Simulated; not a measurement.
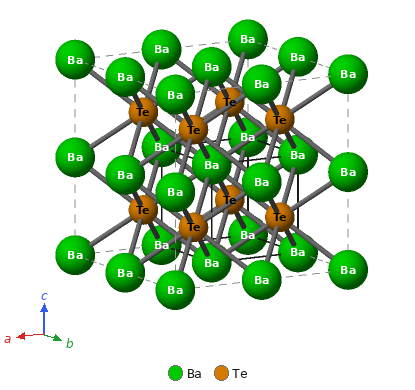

Drawn in the ball-and-stick manner and seen from a general direction. The solid frame is a single conventional unit cell within a 2×2×2 block.

- The solid is BaTe.
- The lattice is primitive cubic and the space group Pm-3m (No. 221).
- Type of structure: caesium chloride (CsCl, B2) type.
- Atoms per cell: 2 (1 Ba, 1 Te).
- Ba is linked to eight Te in a cubic arrangement. Each Te atom is coordinated by eight Ba in a cubic arrangement.
- The bonds build a three-dimensional framework.

The starting point was a structure listed in the Materials Project. The cell was then strained or its atoms displaced on purpose. A calculation with the program used it as input.

At this level of theory the cell isn't at rest (compressed, at 8 GPa), so its distances can differ from those at equilibrium, the more so the softer the solid.

The LDA single point behind this (2 atoms in its input) took 2.9 s of wall time on one thread (processor not recorded). The program was a development build.
